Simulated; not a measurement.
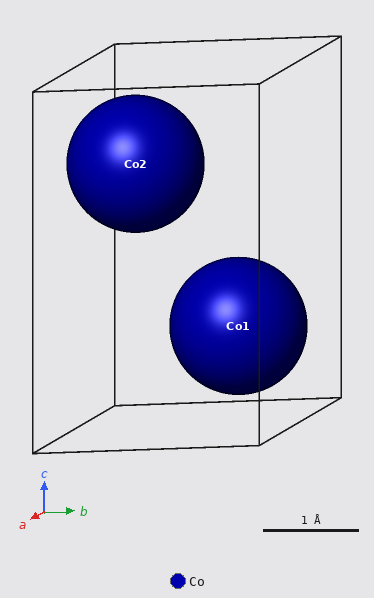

Fig. 1: The structure as given in the input (spheres-only view of the cell of the calculation, seen slightly off an axis; atoms are numbered from 1 in the order of the input).

# Run report: Co, geometry relaxation

The run: geometry relaxation of Co (P6₃/mmc, 2 atoms in the cell). Method and program: DFT PBE, scalar-relativistic, plane waves, PAW, spin-polarised.

The structure derives from an entry of the Crystallography Open Database. It belongs to a series of runs on one base structure; here: volume × 0.91, shape and atoms relaxed. Figures and captions count atoms from 1; the log counts them from 0 in places.

Input:
```yaml
crystal:
  lattice:
    - [2.4163163337, 0.0, 0.0]
    - [-1.2081581668, 2.0925913285, 0.0]
    - [0.0, 0.0, 3.9050564791]
  atoms:
    - { symbol: Co, position: [0.3333333333, 0.6666666667, 0.25], spin: 1.84 }
    - { symbol: Co, position: [0.6666666667, 0.3333333333, 0.75], spin: 1.84 }
basis:
  ecutwfc: 420
kpoints:
  mp_grid: { grid: [18, 18, 10] }
hamiltonian:
  xc: pbe
scf:
  occupations: { method: gaussian, width: 0.1 }
output:
  forces: true
  stress: true
  eigenvalues: true
  populations: true
  write_density: true
  write_potential: true
  elf: true
  volumetric_format: npy
magnetization:
  spin_polarized: true
relax:
  adjacent_minimum: "off"
  f_tol: 0.01
  max_steps: 30
  cell: { stress_tol: 0.1, fix: [volume] }
```

Run on 1 thread of Arm Neoverse V2, 24 GiB of memory available, shared host.

Command:
```bash
dft run input.yaml --threads 1 --pin off --max-ram 2560MiB --backend cpu --events-out ev --progress --plain --runs-dir out
```

What the program printed:
```
Engine: dft, aarch64-unknown-linux-gnu
Pseudopotentials: kind: paw
Pseudopotential: Co, paw, valence charge 17, recommended cutoff 420 eV (normal), Co.paw
Functional definition: PBE
  parameter kappa = 0.804
  parameter beta = 0.06672455060314922
  exchange = pbe_x(kappa = kappa, mu = beta*pi^2/3)
  correlation = pbe_c(beta = beta)
Crystal: 2 atoms, lattice volume = 19.745 Å³
Basis set: ecut = 420 eV, 379 PW (Γ), exchange–correlation on 36×36×54 points (8 copies of the dense FFT grid, shifted against one another)
Bands: 23, of which v1, the nominal top of the filled ones, is band 17 counted from 1 (16 counted from 0)
Symmetry: 24 space group operations
Space group: P63/mmc (ITA 194), of the structure as read, at distance tolerance 2.7e-5 Å
Magnetic group: BNS 194.263 (UNI 1493), of the structure as read, at distance tolerance 2.7e-5 Å
k-points: 222 of 3240
Non-local potential: Co, projectors of the file, l = 0: 3, l = 1: 2, l = 2: 3, l = 3: 1
PAW form: soft (Blöchl's): semilocal exchange-correlation on the pseudo side does not see the compensation charge
PAW one-centre angular grid: Co, 590 points (default); XC on 64 Gauss nodes
Initial density: superposition of atomic densities (chi_scale 0.1, normalization cell)
Starting moments: Σ|m| = 3.68 μB on 2 of 2 sites
Initial wavefunctions: pseudopotential atomic-orbital guess
Functional: x = pbe(κ = 0.804, μ = 0.2195149727645171), c = pbe(β = 0.06672455060314922)
SCF iter   1: F=—  HF=-10251.339084 eV  |F-HF|=—  |Δ(HF+E_count)|=         —  Δρ=1.04e-1 (↑5.80e-2 ↓1.04e-1)  dr2=2.94e0  dr2_m=1.14e-1  M=3.319 μB ∫|m|=3.447 μB  β_m=0.30  ethr=3.10e-3  ⟨swp⟩=4.6  Hψ=37292  notcnv=0
Mixer restart at iter 1: flushing history
preconditioner: auto → none  [metal: Δε(μ)=0.005 eV  Ē_g=9.912 eV  σ=0.100 eV  W_gap=0.03  n_scr=2 (ndim 8)  ℏωp=35.5 eV  f_vac=0.000  D(μ)=1.39/eV (n_scr^D=22)  sad-step TF]
SCF iter   2: F=—  HF=-10250.457447 eV  |F-HF|=—  |Δ(HF+E_count)|=   8.82e-1  Δρ=3.95e-2 (↑1.31e-2 ↓3.95e-2)  dr2=2.18e-1  dr2_m=9.00e-2  M=3.306 μB ∫|m|=3.478 μB  β_m=0.35  ethr=3.10e-3  ⟨swp⟩=2.7  Hψ=20163  notcnv=0  defer=630
SCF iter   3: F=—  HF=-10251.197128 eV  |F-HF|=—  |Δ(HF+E_count)|=         —  Δρ=1.83e-2 (↑1.83e-2 ↓8.08e-3)  dr2=2.16e-2  dr2_m=1.91e-2  M=3.220 μB ∫|m|=3.426 μB  β_m=0.35  ethr=6.42e-4  ⟨swp⟩=2.1  Hψ=13936  notcnv=0  defer=631
Mixer restart at iter 3: flushing history
SCF iter   4: F=—  HF=-10251.648227 eV  |F-HF|=—  |Δ(HF+E_count)|=   4.51e-1  Δρ=1.08e-2 (↑1.08e-2 ↓5.67e-3)  dr2=1.10e-2  dr2_m=6.92e-3  M=3.185 μB ∫|m|=3.412 μB  β_m=0.58  ethr=6.37e-5  ⟨swp⟩=2.6  Hψ=19173  notcnv=0  defer=631
SCF iter   5: F=—  HF=-10252.105075 eV  |F-HF|=—  |Δ(HF+E_count)|=   4.57e-1  Δρ=7.48e-3 (↑5.26e-3 ↓7.48e-3)  dr2=1.82e-2  dr2_m=1.24e-3  M=3.120 μB ∫|m|=3.385 μB  β_m=0.79  ethr=3.23e-5  ⟨swp⟩=2.1  Hψ=20523  notcnv=0  defer=608
SCF iter   6: F=—  HF=-10252.163490 eV  |F-HF|=—  |Δ(HF+E_count)|=   5.84e-2  Δρ=5.78e-3 (↑5.78e-3 ↓3.06e-3)  dr2=5.60e-3  dr2_m=5.45e-4  M=3.102 μB ∫|m|=3.378 μB  β_m=0.72  ethr=3.23e-5  ⟨swp⟩=2.0  Hψ=20801  notcnv=0  defer=606
SCF iter   7: F=—  HF=-10252.165517 eV  |F-HF|=—  |Δ(HF+E_count)|=   2.03e-3  Δρ=1.13e-3 (↑1.13e-3 ↓1.10e-3)  dr2=5.47e-4  dr2_m=4.76e-6  M=3.096 μB ∫|m|=3.377 μB  β_m=0.69  ethr=1.65e-5  ⟨swp⟩=2.8  Hψ=20183  notcnv=0  defer=601
SCF iter   8: F=—  HF=-10252.166061 eV  |F-HF|=—  |Δ(HF+E_count)|=   5.44e-4  Δρ=2.92e-4 (↑2.92e-4 ↓2.77e-4)  dr2=3.51e-5  dr2_m=2.68e-7  M=3.094 μB ∫|m|=3.377 μB  β_m=0.85  ethr=1.61e-6  ⟨swp⟩=2.0  Hψ=13810  notcnv=0  defer=604
SCF iter   9: F=—  HF=-10252.166089 eV  |F-HF|=—  |Δ(HF+E_count)|=   2.84e-5  Δρ=2.02e-5 (↑2.02e-5 ↓1.82e-5)  dr2=5.80e-8  dr2_m=3.55e-9  M=3.094 μB ∫|m|=3.377 μB  β_m=0.86  ethr=1.03e-7  ⟨swp⟩=2.0  Hψ=17370  notcnv=0  defer=604
SCF iter  10: F=-10252.166089 eV  HF=-10252.166089 eV  |F-HF|=8.54e-9  |Δ(HF+E_count)|=   6.76e-8  Δρ=5.73e-6 (↑5.45e-6 ↓5.73e-6)  dr2=9.27e-9  dr2_m=9.23e-11  M=3.094 μB ∫|m|=3.377 μB  ethr=1.70e-10  ⟨swp⟩=8.3  Hψ=64596  notcnv=0
the search or the solves at the SCF's close seem to have found levels that the self-consistency loop had missed (the run counts 1). By its estimate they hold under 1e-12 electrons; where the run keeps them, the occupations were computed again with them
SCF 1 converged in 10 iterations: F = -10252.166089 eV  dr2 = 9.27e-9
  greatest PAW one-centre occupation: 1.001 electrons in one spin orbital (limit 2), on the Co atom at site 1 (counted from 0), in its partial waves of l = 1
relax step   1: F+E_penalty+E_count = -10252.16608925 eV  Δ(F+E_penalty+E_count) = +0.000e0 eV  max|allowed force component| = 3.701e-17 eV/Å  Δτ_max = 0.0000 Å  P = +25.686 GPa  Ω = 19.745 Å³  fix = [volume]  reactions: volume +25.686 GPa  (10 SCF iters, dr2 threshold 1.00e-7 eV, accepted)
Initial density: handed on by an earlier stage of this run
Starting moments: Σ|m| = 3.68 μB on 2 of 2 sites; this step starts from the density that it was given
Initial wavefunctions: those handed on with the density
iter 1 solved again at ethr=9.81e-11 eV; its pass at ethr=3.10e-3 eV (dr2=3.34e-8 eV) is discarded
SCF iter   1: F=—  HF=-10252.166092 eV  |F-HF|=—  |Δ(HF+E_count)|=         —  Δρ=1.74e-5 (↑1.26e-5 ↓1.74e-5)  dr2=5.98e-8  dr2_m=2.06e-8  M=3.093 μB ∫|m|=3.377 μB  β_m=0.65  ethr=9.81e-11  ⟨swp⟩=3.0  Hψ=56159  notcnv=0
preconditioner: auto → none  [metal: Δε(μ)=0.003 eV  Ē_g=10.295 eV  σ=0.100 eV  W_gap=0.02  n_scr=2 (ndim 8)  ℏωp=35.5 eV  f_vac=0.000  D(μ)=1.59/eV (n_scr^D=22)]
SCF iter   2: F=—  HF=-10252.166092 eV  |F-HF|=—  |Δ(HF+E_count)|=   5.19e-9  Δρ=8.77e-6 (↑3.47e-6 ↓8.77e-6)  dr2=1.05e-8  dr2_m=3.41e-9  M=3.093 μB ∫|m|=3.377 μB  β_m=0.58  ethr=9.81e-11  ⟨swp⟩=2.1  Hψ=14995  notcnv=0
SCF iter   3: F=-10252.166092 eV  HF=-10252.166092 eV  |F-HF|=1.41e-8  |Δ(HF+E_count)|=   5.52e-9  Δρ=6.92e-6 (↑6.92e-6 ↓6.25e-6)  dr2=1.48e-8  dr2_m=8.12e-10  M=3.093 μB ∫|m|=3.377 μB  ethr=3.09e-11  ⟨swp⟩=5.0  Hψ=57445  notcnv=0
SCF 2 converged in 3 iterations: F = -10252.166092 eV  dr2 = 1.48e-8
relax step   2: F+E_penalty+E_count = -10252.16609198 eV  Δ(F+E_penalty+E_count) = -2.723e-6 eV  max|allowed force component| = 2.082e-17 eV/Å  Δτ_max = 0.0000 Å  P = +25.686 GPa  Ω = 19.745 Å³  energy of the carried Pulay correction = +3.006e-8 eV  fix = [volume]  reactions: volume +25.686 GPa  (3 SCF iters, dr2 threshold 4.50e-8 eV, accepted)
Initial wavefunctions: pseudopotential atomic-orbital guess (no wavefunctions were taken with the density)
iter 1 solved again at ethr=3.51e-9 eV; its pass at ethr=3.10e-3 eV (dr2=1.19e-6 eV) is discarded
SCF iter   1: F=—  HF=-10252.166090 eV  |F-HF|=—  |Δ(HF+E_count)|=         —  Δρ=5.88e-6 (↑5.88e-6 ↓4.44e-6)  dr2=7.98e-9  dr2_m=9.72e-10  M=3.093 μB ∫|m|=3.377 μB  β_m=0.65  ethr=3.51e-9  ⟨swp⟩=4.1  Hψ=75086  notcnv=0
SCF iter   2: F=—  HF=-10252.166090 eV  |F-HF|=—  |Δ(HF+E_count)|=   8.69e-8  Δρ=6.18e-6 (↑6.18e-6 ↓5.46e-6)  dr2=1.24e-8  dr2_m=1.68e-10  M=3.093 μB ∫|m|=3.377 μB  β_m=0.30  ethr=2.35e-11  ⟨swp⟩=2.0  Hψ=17879  notcnv=0
SCF iter   3: F=—  HF=-10252.166090 eV  |F-HF|=—  |Δ(HF+E_count)|=   4.47e-9  Δρ=1.90e-6 (↑5.79e-7 ↓1.90e-6)  dr2=1.14e-10  dr2_m=2.34e-10  M=3.093 μB ∫|m|=3.377 μB  β_m=0.65  ethr=2.35e-11  ⟨swp⟩=2.9  Hψ=17894  notcnv=0
SCF iter   4: F=—  HF=-10252.166090 eV  |F-HF|=—  |Δ(HF+E_count)|=  3.24e-10  Δρ=2.41e-7 (↑2.41e-7 ↓1.85e-7)  dr2=6.85e-12  dr2_m=4.23e-12  M=3.093 μB ∫|m|=3.377 μB  β_m=0.64  ethr=1.00e-12  ⟨swp⟩=2.4  Hψ=16700  notcnv=0
SCF iter   5: F=-10252.166090 eV  HF=-10252.166090 eV  |F-HF|=1.82e-12  |Δ(HF+E_count)|=  1.82e-12  Δρ=7.01e-8 (↑3.89e-8 ↓7.01e-8)  dr2=3.23e-13  dr2_m=3.09e-13  M=3.093 μB ∫|m|=3.377 μB  ethr=1.00e-12  ⟨swp⟩=4.0  Hψ=41975  notcnv=0
SCF 3 converged in 5 iterations: F = -10252.166090 eV  dr2 = 3.23e-13
relax step   3: F+E_penalty+E_count = -10252.16608981 eV  Δ(F+E_penalty+E_count) = +2.168e-6 eV  max|allowed force component| = 2.544e-17 eV/Å  Δτ_max = 0.0000 Å  P = +25.687 GPa  Ω = 19.745 Å³  fix = [volume]  reactions: volume +25.687 GPa  stress off target by 7.54e-2 GPa on what of the cell is left free  SCF on the basis re-selected at this cell (its energy is not comparable with the rows above)  (5 SCF iters)
```

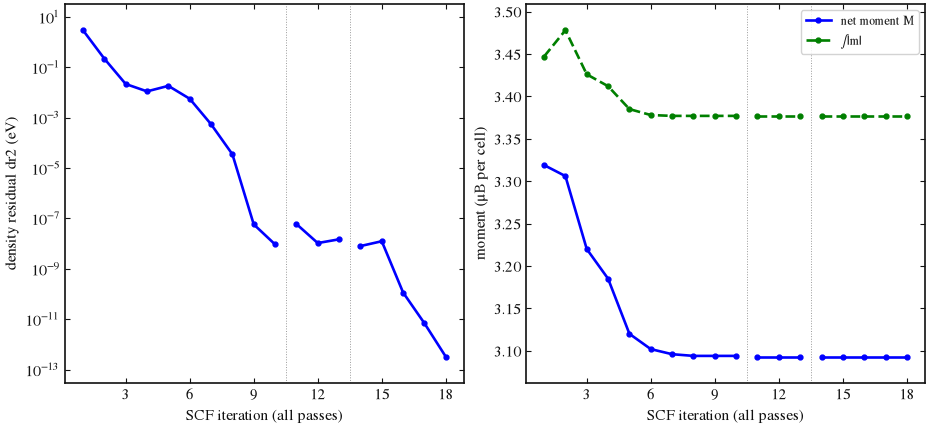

Fig. 2: Convergence of the self-consistent field: density residual dr2 and magnetic moment against the SCF iteration. The dotted lines part the SCF passes of the relaxation: geometry steps, rejected trials and re-solves on a re-selected basis. The passes take 10, 3 and 5 iterations. The net moment goes from 3.3 to 3.1 μB per cell.

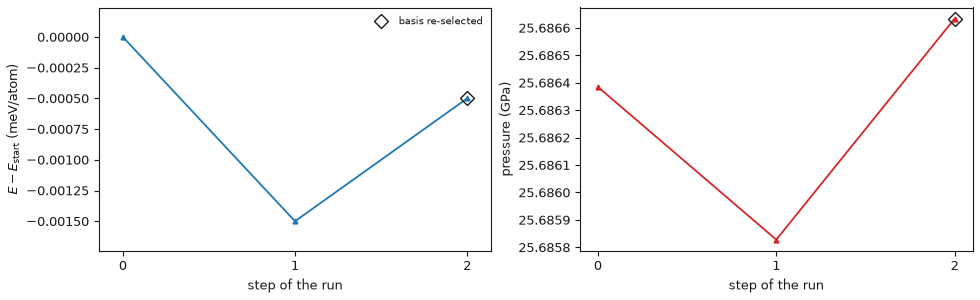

Fig. 3: Progress of the relaxation, step by step (the first geometry is step 0 here and step 1 in the log). The atoms keep their places (all moves are under 0.005 Å). The cell doesn't change. The space group stays P6_3/mmc (No. 194). After 1 geometry step the energy has fallen by next to nothing (0.0 meV per atom). All forces vanish by symmetry. Pressure: 25.69 GPa at the start and 25.69 GPa at the end. A last SCF at the same geometry on a re-selected plane-wave basis shifts the energy by +0.0 meV per atom. (Atoms are counted from 1 in the order of the input.)

```
basis re-selected at this cell: Δ(F+E_penalty+E_count) = +2.168e-6 eV, ΔP = +0.001 GPa vs the last step (what re-selecting the basis moved, of the pressure what is left beyond the Pulay correction that the steps carried, after the strain that the cell walked since its last selection, with what the two solves' SCF thresholds leave and, on support functions, any second-order correction that the steps lacked; it is no measure of the basis error at this ecutwfc). This SCF's stress stands 7.54e-2 GPa from its target on what of the cell is left free (relax.cell.stress_tol is 1.00e-1 GPa) and its largest allowed force component is 2.54e-17 eV/Å (relax.f_tol is 1.00e-2 eV/Å): within both
SCF converged after 5 iterations
Magnetization: 3.0935 μB (18.5467 up, 15.4533 down)
Absolute magnetization: 3.3785 μB (∫|ρ↑−ρ↓|, with the PAW one-centre terms)
Spin contamination: 0.0451 ħ² per cell (⟨S²⟩ above its minimum at these occupations)
Per-site moments (μB) at R_I (Å): [(1.6127388445200745, 0.9898083068066059), (1.6127388445200748, 0.9898083068066059)]
Free energy (F): -10252.166090 eV
Harris-Foulkes:  -10252.166090 eV  (|F-HF|=1.82e-12)
Internal energy: -10252.158132 eV  (E = F + TS)
E sigma→0 (E₀):  -10252.162111 eV
Entropy (-TS):   -0.007958 eV (-3.979 meV/atom)
Fermi energy:    20.896833 eV
--- Per-component energies (eV) ---
  E_band       = -416.999483
  E_kinetic    = 913.722823
  E_local      = -5393.587338  (includes V_loc(G=0)·N_el)
  E_nonlocal   = 908.159801
  E_hartree    = 2273.477029
  E_xc         = -320.265857
  E_vxc        = -413.455290  (∫ρ·V_xc dr)
  E_paw        = -3031.128428  (= ΣΔE_a)
  E_vpaw       = -978.793784  (= ΣTr[D̂ρ^β])
  E_aug_tail   = 0.000217  (compensation charges beyond the density's cutoff)
  E_ewald      = -5602.536377
  E_smearing   = -0.007958  (= −TS)
  E_closure    = -0.000000  (closes the sum)
  Σ components = -10252.166090   (vs F -10252.166090, Δ=0.00e0)
--- Forces (eV/Å), atoms counted from 1 ---
  atom   1  Co    -0.00000000     0.00000000     0.00000000
  atom   2  Co     0.00000000    -0.00000000    -0.00000000
  max |Σ_I F_I| component: 1.62e-17 eV/Å
--- Stress (GPa, compression-positive) ---
       25.724312       0.000000      -0.000000
        0.000000      25.724312      -0.000000
       -0.000000      -0.000000      25.611278
  P = ⅓ Tr σ = 25.6866 GPa (256.866 kbar)
--- Band table (eV; the first three rows and the last of 444) ---
  k-point 0 ↑: bands = ["-75.2007", "-75.1136", "-38.6577", "-38.2657", "-38.2657", "-38.1998", "-38.1998", "-38.1953", "11.3228", "15.2595", "18.1525", "18.1684", "18.1684", "18.5401", "18.5401", "18.9467", "18.9467", "20.2375", "20.2375", "20.7008", "28.1125", "43.4371", "46.7907"]
  k-point 1 ↑: bands = ["-75.1986", "-75.1158", "-38.6466", "-38.2641", "-38.2641", "-38.2069", "-38.2014", "-38.2014", "11.4319", "15.2433", "18.1211", "18.1350", "18.1350", "18.5070", "18.5070", "19.0226", "19.0226", "20.2324", "20.2324", "20.2919", "28.7212", "43.3841", "46.3499"]
  k-point 2 ↑: bands = ["-75.1924", "-75.1220", "-38.6144", "-38.2594", "-38.2594", "-38.2403", "-38.2061", "-38.2061", "11.7541", "15.1647", "18.0341", "18.0729", "18.0729", "18.4187", "18.4187", "19.2073", "19.2073", "19.3970", "20.2087", "20.2087", "30.2410", "43.1086", "44.7565"]
  k-point 221 ↓: bands = ["-73.1114", "-73.1114", "-36.6396", "-36.6396", "-36.5363", "-36.5363", "-36.3353", "-36.3353", "17.8921", "17.8921", "17.9825", "17.9825", "18.8952", "18.8952", "20.6434", "20.6434", "22.1112", "22.1112", "27.7871", "27.7871", "29.5749", "29.5749", "32.1362"]
--- Relaxed structure (2 steps of the walk, 2 accepted, 1 SCFs on fresh bases) ---
  F+E_penalty+E_count = -10252.16608981 eV   max|allowed force component| = 2.544e-17 eV/Å   (the final SCF, on the basis selected at the relaxed cell)
  cell:  # Å, volume = 19.7454 Å³
    - [2.416484836734135, -2.8869523001627073e-11, -3.117715737926304e-21]
    - [-1.2082424183420657, 2.0927372564860875, 1.5588578689311435e-21]
    - [-5.038601888653785e-21, 4.637615205101382e-34, 3.904511893794573]
  atoms:
    - { symbol: Co, position: [0.3333333333333332, 0.6666666666666664, 0.24999999999999994] }
    - { symbol: Co, position: [0.6666666666666665, 0.3333333333333332, 0.7499999999999998] }
--- Löwdin populations: 2 sites ---
  site symbol       q [e]    m [muB]
     0     Co     16.7878     1.6035
     1     Co     16.7878     1.6035
  spilling = 0.012480 (of n_electrons = 34.000000)
```

File populations.tsv:
```
# site	symbol	l	j	q_up	q_dn
# orbitals = lowdin
# n_electrons = 34.000000
# spilling = 0.012480
0	Co	0_3S	-	0.992047	0.992395
0	Co	0_4S	-	0.451058	0.489226
0	Co	1_3P	-	2.998518	2.998467
0	Co	2_3D	-	4.754056	3.112076
1	Co	0_3S	-	0.992047	0.992395
1	Co	0_4S	-	0.451058	0.489226
1	Co	1_3P	-	2.998518	2.998467
1	Co	2_3D	-	4.754056	3.112076
```

Trajectory as extended XYZ (Å, eV, eV/Å), 3 frames, from step=1 to step=3:
```
2
Lattice="2.4163 0.0000 0.0000 -1.2082 2.0926 0.0000 0.0000 0.0000 3.9051" Properties=species:S:1:pos:R:3:forces:R:3 step=1 energy=-10252.16609 pressure_GPa=25.69
Co    0.0000    1.3951    0.9763    0.0000   0.0000   0.0000
Co    1.2082    0.6975    2.9288    0.0000   0.0000   0.0000
2
Lattice="2.4165 0.0000 0.0000 -1.2082 2.0927 0.0000 0.0000 0.0000 3.9045" Properties=species:S:1:pos:R:3:forces:R:3 step=2 energy=-10252.16609 pressure_GPa=25.69
Co    0.0000    1.3952    0.9761    0.0000   0.0000   0.0000
Co    1.2082    0.6976    2.9284    0.0000   0.0000   0.0000
2
Lattice="2.4165 0.0000 0.0000 -1.2082 2.0927 0.0000 0.0000 0.0000 3.9045" Properties=species:S:1:pos:R:3:forces:R:3 step=3 energy=-10252.16609 pressure_GPa=25.69
Co    0.0000    1.3952    0.9761    0.0000   0.0000   0.0000
Co    1.2082    0.6976    2.9284    0.0000   0.0000   0.0000
```

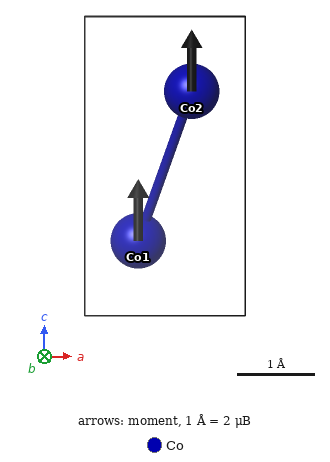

Fig. 4: Magnetic moments of the sites as black arrows (ball-and-stick view of the cell of the calculation, along the b axis; atoms are numbered from 1 in the order of the input); small moments hardly show. The run is collinear, so the axis drawn is arbitrary. Site moments: Co1, Co2 (1.61 μB). They are counted near the atoms and needn't add up to the moment of the cell.

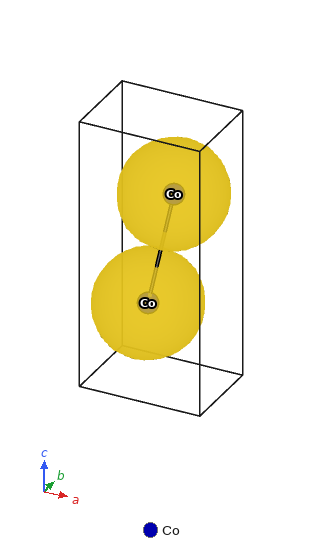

Fig. 5: Isosurfaces of the spin density at +0.1 (yellow) and −0.1 e/Å³ (cyan), seen slightly off an axis. Sticks mark near contacts. The outline is the cell set on symmetry axes. The cell of the calculation (2 atoms) carries 3.1 μB net. Only one sign reaches the isovalue. The fields are those of the smooth PAW valence density.

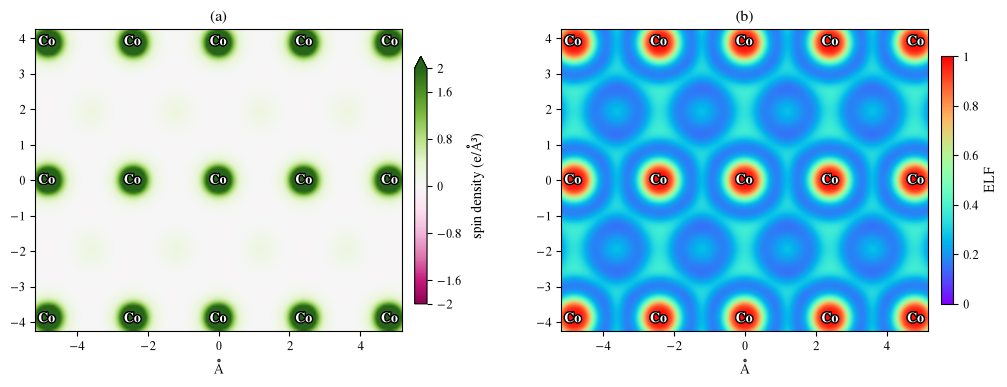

Fig. 6: (a) spin density; (b) ELF on the (010) plane of the conventional cell. The plane passes through Co nuclei. Co–Co (2.42 Å): the ELF is about 0.25 at the midpoint; no localised pair between them. The strong features right at Co lie inside the PAW spheres (semicore, d or f shells) and say nothing about bonding. The cell of the calculation (2 atoms) carries 3.1 μB net.

Results in brief:

- outcome: converged
- space group (tolerance 0.01 Å): P6₃/mmc (194)
- electrons treated: 34
- free energy: −10252.1661 eV
- Fermi energy: 20.897 eV
- gap on the k-point mesh: none (metallic)
- net moment of the cell: 3.09 μB
- integrated absolute moment: 3.38 μB
- pressure: 25.69 GPa
- final volume: 19.75 Å³
- largest force (length of the vector) at the end: under 0.001 eV/Å
- final cell: a = 2.416 Å, b = 2.416 Å, c = 3.905 Å, α = 90.00°, β = 90.00°, γ = 120.00°
- wall time: 33 s
- peak memory: 0.44 GiB

The cell is under a pressure of 26 GPa at this level, so it is not at its volume of zero pressure.
